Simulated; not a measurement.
CaO: several calculations on one system

### Vibrations

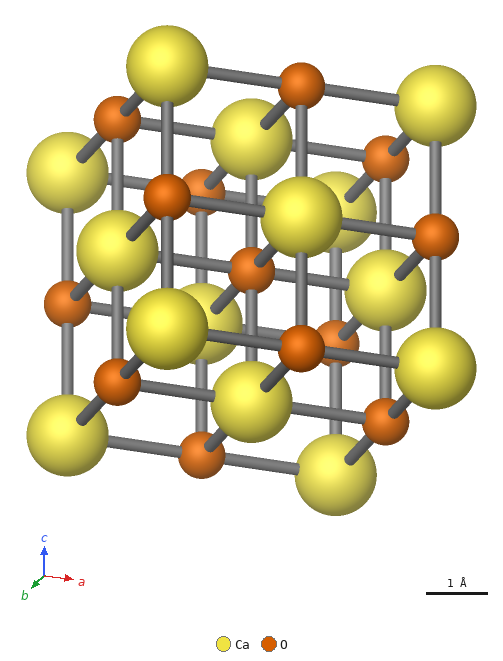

Phonons of a crystal of CaO relaxed at −1 GPa, space group Fm-3m (No. 225), at the zone centre. A ball-and-stick model of the conventional cell (4 times the calculation's cell), seen from a free direction. Lengths and directions refer to the drawn axes.

Computed with DFT LDA, scalar-relativistic, plane waves, PAW. Set-up: plane-wave cutoff 420 eV; k-point mesh 8 × 8 × 8; occupations fixed; target pressure -1 GPa; no spin polarisation.

Frequencies are those without the non-analytic (LO–TO) term.

Question: List the optical modes.

Answer: The calculation's cell holds 2 atoms, so there are 3 optical modes, in 1 level. The optical modes span T₁u. No level is unstable.

| level | symmetry | frequency (cm⁻¹) | activity |
| --- | --- | --- | --- |
| 1 | T₁u | 285 | infrared-active |

The modes drawn as arrows (one member of each degenerate set):

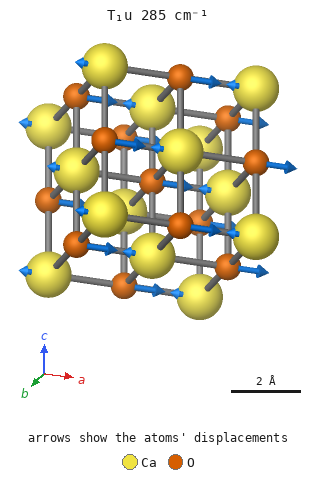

### Vibrations

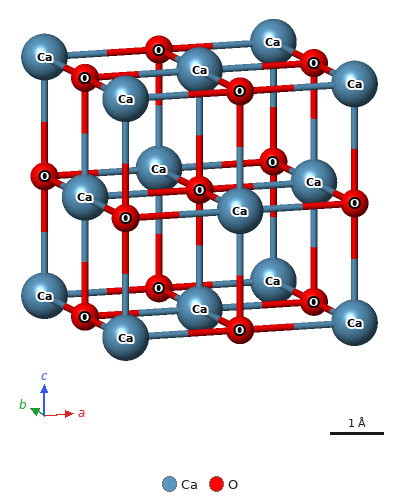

Normal modes of crystalline CaO relaxed at 16 GPa, at the zone centre. A ball-and-stick model of the conventional cell (4 times the calculation's cell), seen slightly off an axis. Lengths and directions refer to the drawn axes.

Computed with DFT PBEsol, scalar-relativistic, plane waves, PAW. (plane-wave cutoff 420 eV; k-point mesh 8 × 8 × 8; occupations fixed; target pressure 16 GPa; no spin polarisation)

Frequencies are those without the non-analytic (LO–TO) term.

### List the optical modes.

The calculation's cell holds 2 atoms, so there are 3 optical modes, in 1 level. The optical modes span T₁u. No level is unstable.

```json
{"level": "1", "symmetry": "T₁u", "frequency (cm⁻¹)": "351", "activity": "infrared-active"}
```

The displacement patterns (one member of each degenerate set):

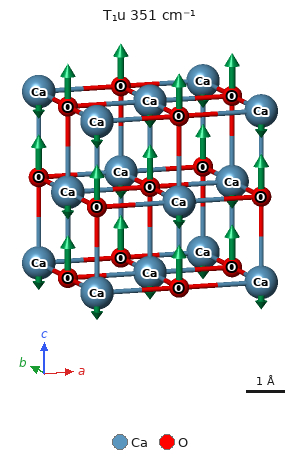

### One mode

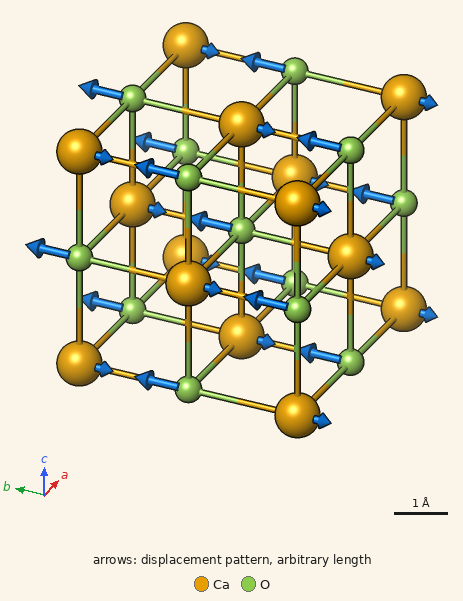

One vibrational mode of crystalline CaO relaxed at 20 GPa at the zone centre. The blue arrows give the relative displacements of the atoms. Style: ball-and-stick. Shown: the conventional cell (4 times the calculation's cell), from a free direction. Lengths and directions refer to the drawn axes.

Computed with an electronic-structure code, DFT PBE, scalar-relativistic, plane waves, PAW.

Input file:
```yaml
crystal:
  lattice:
    - [0.0, 2.3053444473, 2.3053444473]
    - [2.3053444473, 0.0, 2.3053444473]
    - [2.3053444473, 2.3053444473, 0.0]
  atoms:
    - { symbol: Ca, position: [0.0, 0.0, 0.0] }
    - { symbol: O, position: [0.5, 0.5, 0.5] }
basis:
  ecutwfc: 420
kpoints:
  mp_grid: { grid: [8, 8, 8] }
hamiltonian:
  xc: pbe
scf:
  occupations: { method: fixed }
output:
  eigenvalues: true
phonons:
  method: dfpt
  dielectric: true
  rigid_motions: translations
  eigenvectors: true
```

Command:
```bash
dft run input.yaml --threads 1 --pin off --max-ram 1228MiB --backend cpu --events-out ev --progress --plain --runs-dir out
```

Frequencies are those without the non-analytic (LO–TO) term.

### Give the symmetry, activity and frequency of this mode.

This is the T₁u mode (triply degenerate; one member of the set is drawn) at 354 cm⁻¹, the only optical level, infrared-active by symmetry. The O sublattice moves against the Ca sublattice, along b; it stretches short Ca–O bonds (2.31 Å); the kinetic energy is shared as O 71 %, Ca 29 %. Its infrared intensity is 35 (D/Å)²/amu for the set. The value is the transverse one; the longitudinal partner lies at 623 cm⁻¹.

### One mode

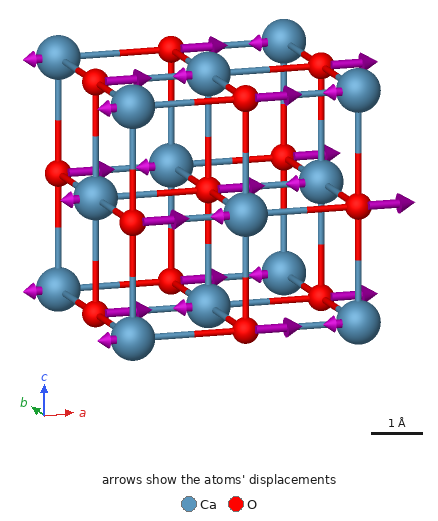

One vibrational mode of a crystal of CaO relaxed at 6 GPa at the zone centre. Displacements are drawn as purple arrows; their common scale and sign are arbitrary. A ball-and-stick model of the conventional cell (4 times the calculation's cell), seen slightly off an axis. Lengths and directions refer to the drawn axes.

Level of theory: DFT PBEsol, scalar-relativistic, plane waves, PAW. Set-up: plane-wave cutoff 420 eV; k-point mesh 8 × 8 × 8; occupations fixed; target pressure 6 GPa; no spin polarisation.

Frequencies are those without the non-analytic (LO–TO) term.

Question: Give the symmetry, activity and frequency of this mode.

Answer: This is the T₁u mode (triply degenerate; one member of the set is drawn) at 307 cm⁻¹, the only optical level, infrared-active by symmetry. The O sublattice moves against the Ca sublattice, along a; it stretches short Ca–O bonds (2.35 Å); the kinetic energy is shared as O 71 %, Ca 29 %. Its infrared intensity is 34 (D/Å)²/amu for the set. The value is the transverse one; the longitudinal partner lies at 580 cm⁻¹.

Wall times: PBE phonon run, 14 s; PBEsol phonon run (2 runs), 14 to 37 s each; LDA phonon run, 34 s. They ran on one thread (processor not recorded). The times give a sense of scale, and aren't a controlled comparison. The program was a development build.
